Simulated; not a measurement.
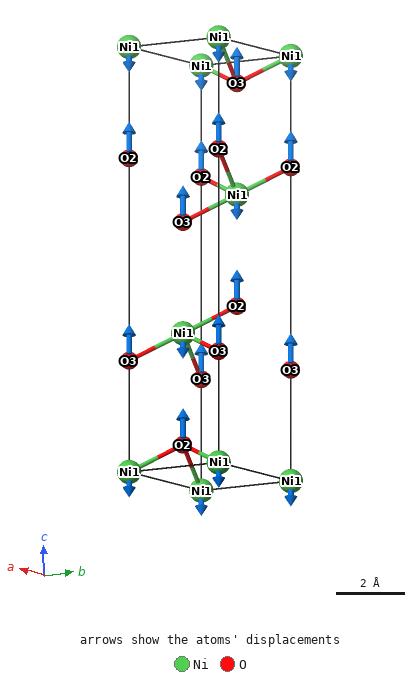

Normal modes of solid NiO$_{2}$ at 0.98 times its rest volume, space group R-3m (No. 166), at the zone centre. The optical levels lie at 486 (×2), 558 (×2), 569, 638 cm⁻¹. One mode is drawn. The blue arrows give the relative displacements of the atoms. The picture is a ball-and-stick view of the conventional cell (3 times the calculation's cell), seen from a free direction. Lengths and directions refer to the drawn axes.

All numbers below come from an electronic-structure code, DFT PBE+D3(BJ), scalar-relativistic, plane waves, PAW. Settings: plane-wave cutoff 420 eV; k-point mesh 12 × 12 × 6; occupations fixed; no spin polarisation.

Frequencies are those without the non-analytic (LO–TO) term.

> To which level does it belong?

The level at 638 cm⁻¹. This is the A₂u mode, the highest optical level, infrared-active by symmetry. The O sublattice moves against the Ni sublattice, along c; the kinetic energy is shared as O 65 %, Ni 35 %. Its infrared intensity is 0.32 (D/Å)²/amu.

The PBE+D3(BJ) phonon run behind this needed 2.8 min of wall time on 2 threads of Intel Xeon at 2.7 GHz, with a peak memory of 1.5 GiB. Command: `dft run input.yaml --threads 2 --pin off --max-ram 7168MiB --backend cpu --events-out ev --progress --plain --runs-dir out`. The host was shared with other jobs. The program was a development build.
